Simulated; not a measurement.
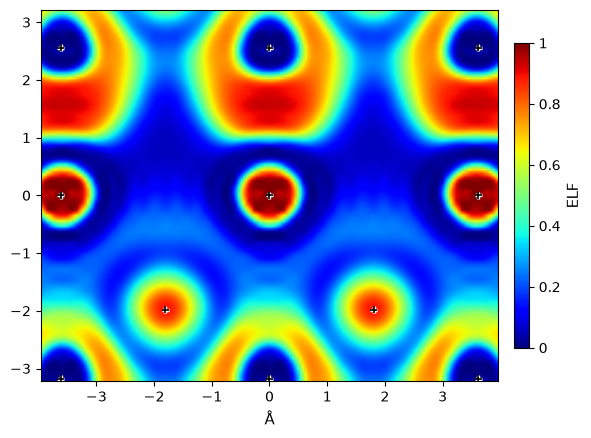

The electron localisation function on a plane through atoms (crosses mark nuclei in the plane).

Level of theory: DFT LDA, scalar-relativistic, plane waves, PAW.

Candidates:
A. YAlNi, a = 6.80 Å, b = 6.80 Å, c = 3.83 Å, α = 90.00°, β = 90.00°, γ = 120.00°. Space group P-62m; a structure from a database of computed crystals, not necessarily the ambient phase; computed without spin polarisation.
B. LaC₂, a = 3.86 Å, b = 3.86 Å, c = 6.50 Å, α = 90.00°, β = 90.00°, γ = 90.00°. Space group I4/mmm; computed without spin polarisation.
C. LiFeP, a = 3.61 Å, b = 3.61 Å, c = 5.74 Å, α = 90.00°, β = 90.00°, γ = 90.00°. Space group P4/nmm; a generated structure, not necessarily the stable one; computed without spin polarisation.

Which system is this?

Answer. Candidate C: LiFeP on the (100) plane of the conventional cell, which holds Li, Fe and P. Fe–P (2.17 Å): the ELF peaks at about 0.75 in the valence shell of P, 0.8 Å from its nucleus, and is about 0.45 at the midpoint. Li–P (2.56 Å): the ELF peaks at about 0.95 in the valence shell of P, 1.0 Å from its nucleus, and is about 0.90 at the midpoint.

Wall time of the runs: LDA single point (2 runs, 6 to 9 atoms), 44 to 46 s each on 2 to 4 threads of Intel Xeon 6975P-C (Granite Rapids); LDA cell relaxation (3 atoms), 76 s on one thread of AMD EPYC 7R43 (Zen 3). The times give a sense of scale, and aren't a controlled comparison. The hosts were shared with other jobs. The program was a development build.
